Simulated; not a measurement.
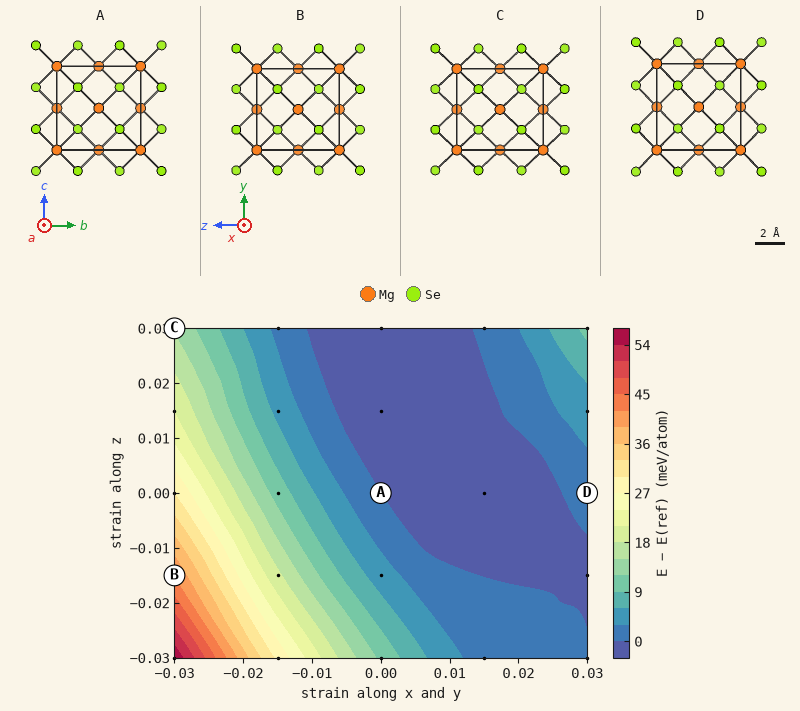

A scan of solid MgSe (F-43m): the cell is strained equally along x and y and separately along z, with the atoms kept at their fractional coordinates. x, y and z are the Cartesian axes of the input. The map is interpolated between the computed points (dots). The lettered frames are marked on it. The picture is a ball-and-stick view of the conventional cell (4 times the calculation's cell), seen along the a axis. Lengths and directions refer to the drawn axes.

All numbers below come from an electronic-structure code, DFT PBE, scalar-relativistic, plane waves, PAW. (plane-wave cutoff 420 eV; k-point mesh 8 × 8 × 8; occupations gaussian; smearing width 0.05 eV; no spin polarisation). Energies (free energies at the smearing named) are counted from the cell as listed in its source, which wasn't relaxed.

**Where is the lowest point of the map, and what else does it tell?**

In pairs of (strain along x and y; strain along z): the lowest computed point lies at (0.015, 0.000) (−3.0 meV/atom), the highest at (−0.030, −0.030) (56.2 meV/atom). Not all of its neighbours on the grid were computed, so the minimum is only loosely bracketed. The valley is tilted: raising the in-plane strain is made harder by raising the strain along z (cross term 0.75 of the geometric mean of the two curvatures). Over the ranges scanned the energy rises more along the first axis, the in-plane strain. The pressure runs from −2.4 GPa at (0.030, 0.030) to 6.9 GPa at (−0.030, −0.030). The frames lie at A (0.000, 0.000): 0.0 meV/atom, B (−0.030, −0.015): 41.7 meV/atom, C (−0.030, 0.030): 14.5 meV/atom, D (0.030, 0.000): 1.1 meV/atom.

Run times: 23 of the runs behind this (PBE single point; inputs of 2 atoms) needed 2.1 to 4.3 s of wall time each (median 4 s), on one thread (processor not recorded). The program was a development build.
